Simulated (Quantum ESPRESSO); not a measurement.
# Run report: Cu$_{2}$O, single-point calculation (part 2 of 2)

Continued. System: Cu$_{2}$O (Pn-3m, 6 atoms in the cell). Method: Kohn-Sham DFT of a periodic cell, PBE, GBRV 1.5 PBE, no spin polarisation (Quantum ESPRESSO 7.5); cutoff 612.26 eV, 6×6×6 k-mesh, fermi-dirac of 0.05 eV. The structure derives from an entry of the Crystallography Open Database.

**Output, continued**
```
  -101.4619-101.4619-101.4612-101.4612 -59.0240 -59.0240 -59.0166 -59.0166
   -58.8015 -58.8015 -58.7997 -58.7997 -58.7968 -58.7968 -58.7950 -58.7950
    -9.2291  -9.2291   3.8872   3.8872   3.9365   3.9365   4.6049   4.6049
     7.1563   7.1563   8.0017   8.0017   8.2101   8.2101   8.4066   8.4066
     8.5309   8.5309   8.5383   8.5383   8.7060   8.7060   8.9021   8.9021
     9.3626   9.3626  10.2003  10.2003  12.8556  12.8556  14.7876  14.7876
    17.9675  17.9675  18.2414  18.2414  19.8483  19.8483  24.1847  24.1847
    25.5916

          k = 0.0000 0.1667 0.1667 (  2670 PWs)   bands (ev):

  -101.4625-101.4613-101.4612-101.4612 -59.0295 -59.0185 -59.0167 -59.0166
   -58.8042 -58.8041 -58.7984 -58.7974 -58.7972 -58.7958 -58.7946 -58.7942
    -9.5114  -8.9477   3.2478   3.4600   3.6171   4.7136   5.2632   5.4659
     6.2686   7.6407   7.7393   7.7877   7.9219   8.0243   8.5306   8.5560
     8.6018   8.6193   8.7392   8.8002   8.8311   8.8332   8.8666   8.9122
     8.9890   9.6244  10.1663  10.4567  11.6106  12.7245  13.0939  17.1872
    17.3545  18.2613  18.7067  19.3362  19.4791  22.6389  23.1970  23.2880
    24.0080

          k = 0.0000 0.1667 0.3333 (  2664 PWs)   bands (ev):

  -101.4622-101.4615-101.4612-101.4612 -59.0272 -59.0209 -59.0166 -59.0166
   -58.8030 -58.8025 -58.7997 -58.7979 -58.7968 -58.7966 -58.7950 -58.7945
    -9.3885  -9.0625   3.3133   3.6506   3.9810   4.2226   4.8679   5.1061
     6.6909   7.6616   7.7584   8.0150   8.0868   8.2515   8.3245   8.3973
     8.4704   8.6021   8.6355   8.7176   8.7675   8.7920   8.9149   9.0833
     9.1438   9.2127  10.1257  10.2849  12.1800  13.2425  13.6898  15.8793
    17.0980  17.9857  18.1563  18.8153  19.9179  22.8166  23.0961  23.5123
    24.3937

          k = 0.0000 0.1667-0.5000 (  2664 PWs)   bands (ev):

  -101.4619-101.4619-101.4612-101.4612 -59.0240 -59.0240 -59.0166 -59.0166
   -58.8014 -58.8014 -58.8001 -58.8001 -58.7964 -58.7964 -58.7951 -58.7951
    -9.2235  -9.2235   3.5417   3.5417   4.1912   4.1912   4.7007   4.7007
     7.2321   7.2321   7.9706   7.9706   8.1956   8.1956   8.3074   8.3074
     8.5078   8.5078   8.6771   8.6771   8.7042   8.7042   8.9476   8.9476
     9.3308   9.3308  10.1230  10.1230  12.8842  12.8842  14.5968  14.5968
    17.8559  17.8559  17.9499  17.9499  21.0316  21.0316  23.5987  23.5987
    24.2477

          k = 0.0000 0.3333 0.3333 (  2658 PWs)   bands (ev):

  -101.4620-101.4615-101.4614-101.4613 -59.0259 -59.0223 -59.0166 -59.0165
   -58.8025 -58.8016 -58.8006 -58.7985 -58.7971 -58.7957 -58.7956 -58.7944
    -9.3110  -9.1222   3.1854   3.4865   4.1280   4.3229   4.7364   5.1100
     7.0010   7.7409   7.7997   7.9331   8.1412   8.2160   8.2916   8.3039
     8.4365   8.5311   8.6021   8.7128   8.7732   8.7779   8.9802   9.1869
     9.1985   9.2466   9.9365  10.1431  12.4533  12.9841  14.1549  14.9462
    17.2420  17.6744  17.7262  19.0376  21.5819  22.2428  22.8904  23.5577
    23.7431

          k = 0.0000 0.3333-0.5000 (  2652 PWs)   bands (ev):

  -101.4617-101.4617-101.4613-101.4613 -59.0241 -59.0241 -59.0165 -59.0165
   -58.8018 -58.8018 -58.8000 -58.8000 -58.7965 -58.7965 -58.7947 -58.7947
    -9.2122  -9.2122   3.2533   3.2533   4.2962   4.2962   4.8854   4.8854
     7.4309   7.4309   7.8796   7.8796   8.2414   8.2414   8.2592   8.2592
     8.4444   8.4444   8.6830   8.6830   8.7126   8.7126   9.0590   9.0590
     9.3137   9.3137   9.9906   9.9906  12.6903  12.6903  14.4267  14.4267
    17.5275  17.5275  18.3307  18.3307  22.3650  22.3650  23.0471  23.0471
    23.1785

          k = 0.0000-0.5000-0.5000 (  2680 PWs)   bands (ev):

  -101.4616-101.4616-101.4615-101.4615 -59.0242 -59.0242 -59.0165 -59.0165
   -58.8021 -58.8021 -58.7996 -58.7996 -58.7969 -58.7969 -58.7945 -58.7945
    -9.2065  -9.2065   3.1459   3.1459   4.3199   4.3199   4.9651   4.9651
     7.5804   7.5804   7.8055   7.8055   8.2769   8.2769   8.3185   8.3185
     8.3665   8.3665   8.6542   8.6542   8.6751   8.6751   9.0912   9.0912
     9.3480   9.3480   9.9322   9.9322  12.4945  12.4945  14.4271  14.4271
    17.3618  17.3618  18.8970  18.8970  21.4321  21.4321  22.9022  22.9022
    24.1914

          k = 0.1667 0.1667 0.1667 (  2659 PWs)   bands (ev):

  -101.4624-101.4613-101.4612-101.4612 -59.0288 -59.0192 -59.0166 -59.0166
   -58.8038 -58.8038 -58.7981 -58.7981 -58.7968 -58.7968 -58.7943 -58.7943
    -9.4728  -8.9804   3.3402   3.3402   3.8410   4.4377   5.2820   5.2820
     6.4044   7.6855   7.6855   8.0007   8.0007   8.0292   8.5099   8.5099
     8.5471   8.5471   8.7307   8.8121   8.8121   8.8883   8.8952   8.8952
     8.8977   9.8064   9.8064  10.3721  11.8212  13.2253  13.2253  16.3535
    17.2236  17.2236  19.1686  19.1686  20.7509  22.3032  23.1810  23.6964
    23.6964

          k = 0.1667 0.1667 0.3333 (  2667 PWs)   bands (ev):

  -101.4621-101.4615-101.4613-101.4612 -59.0272 -59.0208 -59.0166 -59.0166
   -58.8030 -58.8027 -58.7991 -58.7988 -58.7969 -58.7963 -58.7947 -58.7946
    -9.3715  -9.0699   3.3087   3.5765   3.9010   4.3005   4.8937   5.0792
     6.7865   7.6700   7.7476   8.0454   8.1914   8.1935   8.3286   8.3377
     8.4087   8.5705   8.6287   8.7579   8.7982   8.8480   8.8518   9.0705
     9.1094   9.3689  10.0097  10.1933  12.3434  13.5490  13.6315  15.7297
    16.0175  16.9450  19.1706  20.1214  20.3642  21.8890  23.0847  23.3224
    24.5413

          k = 0.1667 0.1667-0.5000 (  2672 PWs)   bands (ev):

  -101.4618-101.4618-101.4613-101.4612 -59.0260 -59.0221 -59.0166 -59.0166
   -58.8025 -58.8013 -58.8004 -58.7997 -58.7960 -58.7959 -58.7955 -58.7949
    -9.2783  -9.1571   3.3699   3.6821   3.7524   4.5920   4.6530   4.7970
     7.2205   7.3536   7.8422   8.0640   8.1191   8.2463   8.3072   8.3225
     8.3780   8.5434   8.6823   8.7440   8.7656   8.7742   8.8264   9.0985
     9.1915   9.3963  10.0576  10.0663  12.8865  13.1338  14.0877  14.9128
    16.3242  16.7270  19.3165  19.8073  20.9731  21.4092  22.5068  22.7615
    24.9588

          k = 0.1667 0.3333 0.3333 (  2653 PWs)   bands (ev):

  -101.4620-101.4615-101.4614-101.4613 -59.0274 -59.0208 -59.0166 -59.0165
   -58.8029 -58.8028 -58.8004 -58.7982 -58.7967 -58.7955 -58.7950 -58.7944
    -9.3335  -9.0884   3.2522   3.4684   3.7928   4.5614   4.7830   5.0300
     7.0528   7.6557   7.6976   8.0781   8.1893   8.2632   8.2738   8.3090
     8.3888   8.5422   8.5838   8.7242   8.8157   8.8315   8.9623   9.0078
     9.2305   9.4644   9.9060  10.0431  12.5861  13.3502  14.0327  14.8976
    15.7872  16.4161  19.6462  20.8792  20.9985  21.7375  21.8378  23.9219
    24.5154

          k = 0.1667 0.3333-0.5000 (  2648 PWs)   bands (ev):

  -101.4617-101.4617-101.4614-101.4613 -59.0274 -59.0208 -59.0166 -59.0165
   -58.8029 -58.8024 -58.8014 -58.7981 -58.7960 -58.7956 -58.7948 -58.7947
    -9.3115  -9.1006   3.2443   3.3384   3.8538   4.6182   4.8546   4.8907
     7.3307   7.4716   7.6887   8.0640   8.1947   8.2475   8.3124   8.3324
     8.3877   8.4820   8.6574   8.7048   8.7751   8.8202   8.9442   9.0507
     9.3235   9.4386   9.9071   9.9976  12.5530  13.3703  14.0062  14.5650
    16.0138  16.2988  20.0717  20.2477  20.9870  21.2494  23.2629  23.3266
    23.9855

          k = 0.1667-0.5000-0.5000 (  2688 PWs)   bands (ev):

  -101.4616-101.4615-101.4615-101.4615 -59.0280 -59.0204 -59.0165 -59.0165
   -58.8029 -58.8029 -58.8021 -58.7971 -58.7961 -58.7961 -58.7945 -58.7944
    -9.3223  -9.0781   3.1980   3.1980   3.9010   4.6174   4.9301   4.9301
     7.5027   7.5027   7.5235   8.0634   8.2076   8.2732   8.2732   8.4074
     8.4499   8.4499   8.6214   8.6619   8.7620   8.8133   9.0046   9.0046
     9.4708   9.4708   9.8303   9.9703  12.1822  13.4673  14.1897  14.1897
    16.2275  16.2275  20.1674  20.3750  20.7844  20.7844  23.4256  24.1591
    24.5225

          k = 0.3333 0.3333 0.3333 (  2644 PWs)   bands (ev):

  -101.4618-101.4615-101.4614-101.4614 -59.0292 -59.0190 -59.0165 -59.0165
   -58.8036 -58.8036 -58.8020 -58.7963 -58.7963 -58.7952 -58.7944 -58.7944
    -9.3650  -9.0339   3.4038   3.4038   3.4676   4.7524   4.8584   4.8584
     7.1828   7.5528   7.5528   8.1317   8.1317   8.2916   8.2916   8.3969
     8.4381   8.5577   8.5577   8.8307   8.8482   8.8482   8.9037   8.9037
     9.3547   9.8085   9.8085   9.8540  12.9344  13.6025  13.6025  14.6734
    15.4827  15.4827  19.7539  20.2227  21.9891  21.9891  23.1590  24.8865
    24.8865

          k = 0.3333 0.3333-0.5000 (  2646 PWs)   bands (ev):

  -101.4617-101.4616-101.4614-101.4614 -59.0299 -59.0184 -59.0166 -59.0165
   -58.8040 -58.8036 -58.8030 -58.7962 -58.7949 -58.7948 -58.7948 -58.7946
    -9.3772  -9.0102   3.2841   3.4307   3.4928   4.7623   4.8398   4.8722
     7.3147   7.4193   7.5144   8.1048   8.1159   8.2663   8.3025   8.3824
     8.5046   8.5366   8.6474   8.8019   8.8341   8.8783   8.9012   8.9091
     9.5795   9.6470   9.7591  10.0002  12.9034  13.2845  13.6690  14.7184
    15.2648  15.6965  19.2450  19.5617  22.4658  23.0238  23.7914  23.8924
    24.9660

          k = 0.3333-0.5000-0.5000 (  2640 PWs)   bands (ev):

  -101.4617-101.4615-101.4615-101.4615 -59.0308 -59.0175 -59.0165 -59.0165
   -58.8041 -58.8041 -58.8039 -58.7952 -58.7949 -58.7949 -58.7945 -58.7944
    -9.3999  -8.9751   3.3086   3.3086   3.5200   4.7754   4.8603   4.8603
     7.3818   7.3899   7.3899   8.0795   8.0820   8.2879   8.2879   8.3249
     8.5962   8.5962   8.6231   8.7697   8.8646   8.8646   8.9132   8.9285
     9.6850   9.7901   9.7901   9.9991  12.6108  13.4471  13.4471  14.6872
    15.5831  15.5831  18.5448  18.9412  23.6482  23.6482  24.1438  24.3271
    25.1112

          k =-0.5000-0.5000-0.5000 (  2608 PWs)   bands (ev):

  -101.4617-101.4614-101.4614-101.4614 -59.0318 -59.0165 -59.0165 -59.0165
   -58.8045 -58.8045 -58.8045 -58.7945 -58.7945 -58.7943 -58.7943 -58.7943
    -9.4269  -8.9353   3.3674   3.3674   3.3674   4.8252   4.8252   4.8252
     7.3448   7.3448   7.3448   8.0357   8.0357   8.2879   8.2879   8.2879
     8.6293   8.6293   8.6293   8.8173   8.8173   8.8173   8.9721   8.9721
     9.6281  10.0124  10.0124  10.0124  12.9891  12.9891  12.9891  15.4716
    15.4716  15.4716  17.6365  18.2564  24.4466  24.4466  25.5323  25.5323
    25.5323

     the Fermi energy is    10.9202 ev

!    total energy              =   -1679.60778409 Ry
     estimated scf accuracy    <          1.4E-10 Ry
     smearing contrib. (-TS)   =      -0.00000479 Ry
     internal energy E=F+TS    =   -1679.60777930 Ry

     The total energy is F=E-TS. E is the sum of the following terms:
     one-electron contribution =   -1301.30739034 Ry
     hartree contribution      =     691.86569533 Ry
     xc contribution           =    -169.78864381 Ry
     ewald contribution        =    -900.37744048 Ry

     convergence has been achieved in  26 iterations

     Forces acting on atoms (cartesian axes, Ry/au):

     atom    1 type  1   force =    -0.00000000   -0.00000000   -0.00000000
     atom    2 type  1   force =    -0.00000000    0.00000000    0.00000000
     atom    3 type  1   force =    -0.00000000   -0.00000000   -0.00000000
     atom    4 type  1   force =    -0.00000000   -0.00000000    0.00000000
     atom    5 type  2   force =     0.00000000    0.00000000    0.00000000
     atom    6 type  2   force =     0.00000000    0.00000000    0.00000000

     Total force =     0.000000     Total SCF correction =     0.000000

     Computing stress (Cartesian axis) and pressure

          total   stress  (Ry/bohr**3)                   (kbar)     P=       31.89
   0.00021681   0.00000000   0.00000000           31.89        0.00        0.00
   0.00000000   0.00021681   0.00000000            0.00       31.89        0.00
   0.00000000   0.00000000   0.00021681            0.00        0.00       31.89

=------------------------------------------------------------------------------=
   JOB DONE.
=------------------------------------------------------------------------------=
```

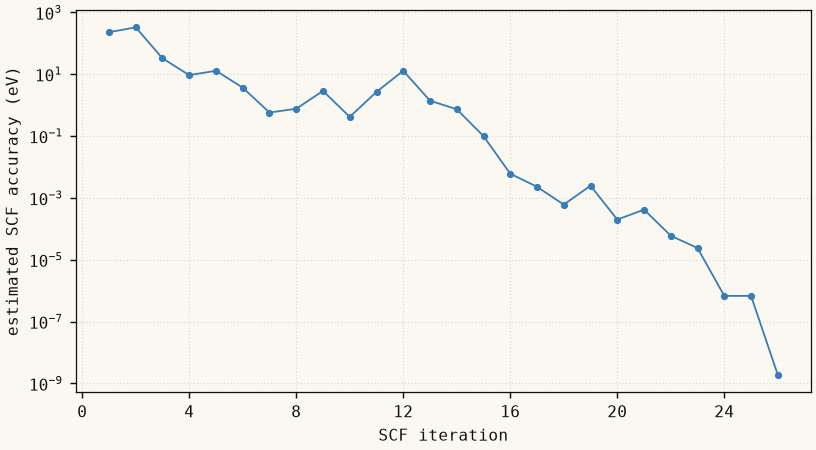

*Convergence of the self-consistent field: estimated SCF accuracy against the iteration.*

The field takes 26 iterations in all.

This output came from the following input.

**The input**
```
&CONTROL
  calculation = 'scf'
  prefix = 'pwscf'
  outdir = './tmp'
  pseudo_dir = './pseudo'
  tprnfor = .true.
  tstress = .true.
  disk_io = 'nowf'
/
&SYSTEM
  ibrav = 0
  nat = 6
  ntyp = 2
  ecutwfc = 45
  ecutrho = 360
  nbnd = 57
  occupations = 'smearing'
  smearing = 'fd'
  degauss = 0.00367493
/
&ELECTRONS
  conv_thr = 1.2d-09
  electron_maxstep = 120
  mixing_beta = 0.5
/
ATOMIC_SPECIES
Cu    63.5460 cu_pbe_v1.2.uspp.F.UPF
O     15.9990 o_pbe_v1.2.uspp.F.UPF
CELL_PARAMETERS angstrom
   4.2600000000    0.0000000000    0.0000000000
   0.0000000000    4.2600000000    0.0000000000
   0.0000000000    0.0000000000    4.2600000000
ATOMIC_POSITIONS crystal
Cu     0.7500000000    0.2500000000    0.7500000000
Cu     0.7500000000    0.7500000000    0.2500000000
Cu     0.2500000000    0.7500000000    0.7500000000
Cu     0.2500000000    0.2500000000    0.2500000000
O      0.5000000000    0.5000000000    0.5000000000
O      0.0000000000    0.0000000000    0.0000000000
K_POINTS automatic
6 6 6 0 0 0
```

Launched with:
```bash
OMP_NUM_THREADS=1 mpirun -n 2 pw.x -nk 2 -in pw.in > pw.out
```

**Summary**

| quantity | value |
| --- | --- |
| outcome | converged |
| space group (tolerance 0.01 Å) | Pn-3m (224) |
| electrons treated | 88 |
| free energy | −22852.2281 eV |
| Fermi energy | 10.920 eV |
| gap on the k-point mesh | 0.56 eV |
| pressure | 3.19 GPa |
| largest force (length of the vector) | under 0.001 eV/Å |
| hardware | 2 threads of Arm Neoverse V1, 24 GiB of memory available, shared host |
| wall time | 90 s (CPU time 3 min) |
| peak memory | 0.36 GiB |
